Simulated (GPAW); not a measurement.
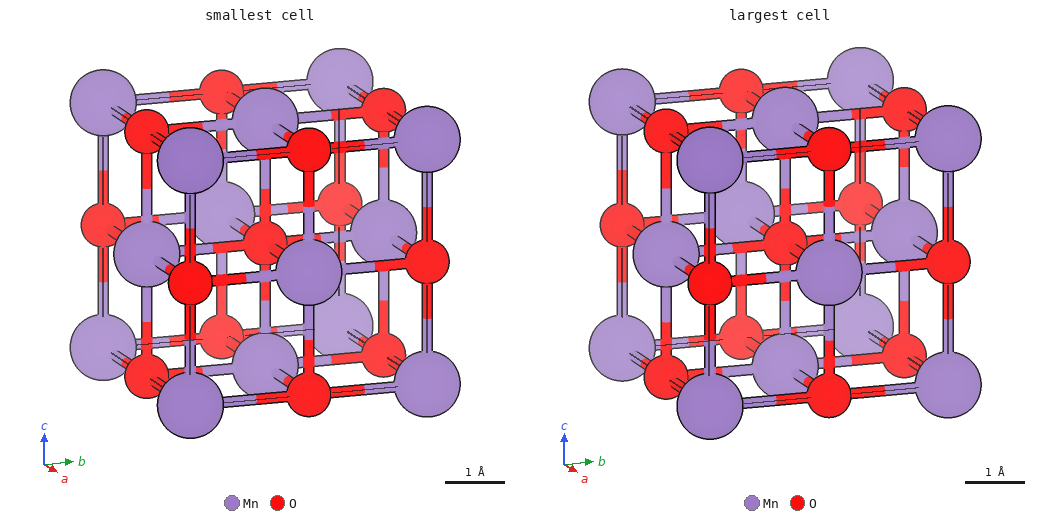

MnO, rock salt (NaCl type), space group Fm-3m (No. 225), relaxed (cell and atoms, zero pressure) with five choices of dispersion term on top of PBEsol; the smallest and the largest of the relaxed conventional cells are drawn to one scale (sticks follow a distance rule). The start was a structure listed in the Materials Project.

Alike in all runs: GPAW 26.7.0; functional PBEsol; potentials PAW data sets generated in the run's folder for this functional; cutoff 800 eV; k mesh 9 × 9 × 9 on the run's cell of 2 atoms; occupations fermi-dirac, width 0.05 eV; collinear spin, ferromagnetic start; no spin-orbit coupling. All runs are metallic.

| level | volume (Å³/atom) | a (Å) | moment (μB/atom) |
| --- | --- | --- | --- |
| D3(BJ) | 10.28 | 4.349 | 2.28 |
| D3 | 10.31 | 4.353 | 2.28 |
| D3(BJ)-ATM | 10.29 | 4.350 | 2.28 |
| D4 | ? | ? | ? |
| none | 10.47 | 4.375 | 2.30 |

Q: What does D4 give?

A: Volume 10.44 Å³/atom; a 4.372 Å; moment 2.30 μB/atom. That is between D3 and none in volume.

Q: Order the levels by the relaxed volume, smallest first.

A: D3(BJ) (10.28 Å³/atom), D3(BJ)-ATM (10.29 Å³/atom), D3 (10.31 Å³/atom), D4 (10.44 Å³/atom), none (10.47 Å³/atom). Rows within a few tenths of a per cent can't be told apart.

Caveat: semilocal functionals without U can turn such compounds, often antiferromagnetic insulators, into metals; each step starts from the last one's moments, so a moment once lost doesn't come back; the grids may change between steps; a cell with one magnetic atom can't hold antiferromagnetic order, which such compounds often take; pairwise dispersion terms can overbind metals strongly.

Time and hardware: 5 timed runs behind this (inputs of 2 atoms) needed 2.7 to 14 min of wall time each (median 5.1 min), on one thread of Arm Neoverse V1. Among them: PBEsol cell relaxation, 2.7 min; PBEsol+D3(BJ) cell relaxation, 5.1 min; PBEsol+D3 cell relaxation, 5.5 min; PBEsol+D4 cell relaxation, 14 min. This isn't a like-for-like benchmark. The hosts were shared with other jobs, which can slow a run.
